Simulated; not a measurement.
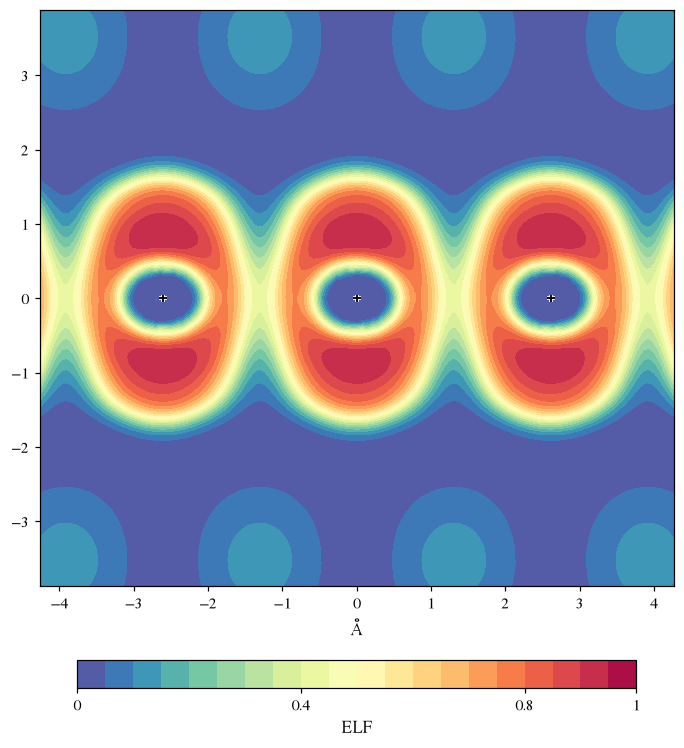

The ELF on a plane through atoms (crosses mark nuclei in the plane).

These are results of DFT PBE+D3(BJ), scalar-relativistic, plane waves, PAW, not measurements.

Candidates:
A. SiC, a = 4.35 Å, b = 4.35 Å, c = 4.35 Å, α = 90.00°, β = 90.00°, γ = 90.00°. Space group F-43m.
B. Br, a = 2.61 Å, b = 3.28 Å, c = 7.04 Å, α = 90.00°, β = 90.00°, γ = 90.00°. Space group Immm; a cell that goes back to a database of computed crystals (as listed there, or changed since), not necessarily the ambient phase; computed without spin polarisation.

> Which system is this?

Candidate B: Br on the (010) plane of the conventional cell, which holds Br. Br–Br (2.61 Å): the ELF is about 0.40 at the midpoint.

Timing: of two timed runs behind this (PBE+D3(BJ) cell relaxation), the shorter took 2.2 s of wall time and the longer 37 s, on 2 to 4 threads of Arm Neoverse V1 or Intel Xeon 6975P-C (Granite Rapids). Shared hosts; development build.
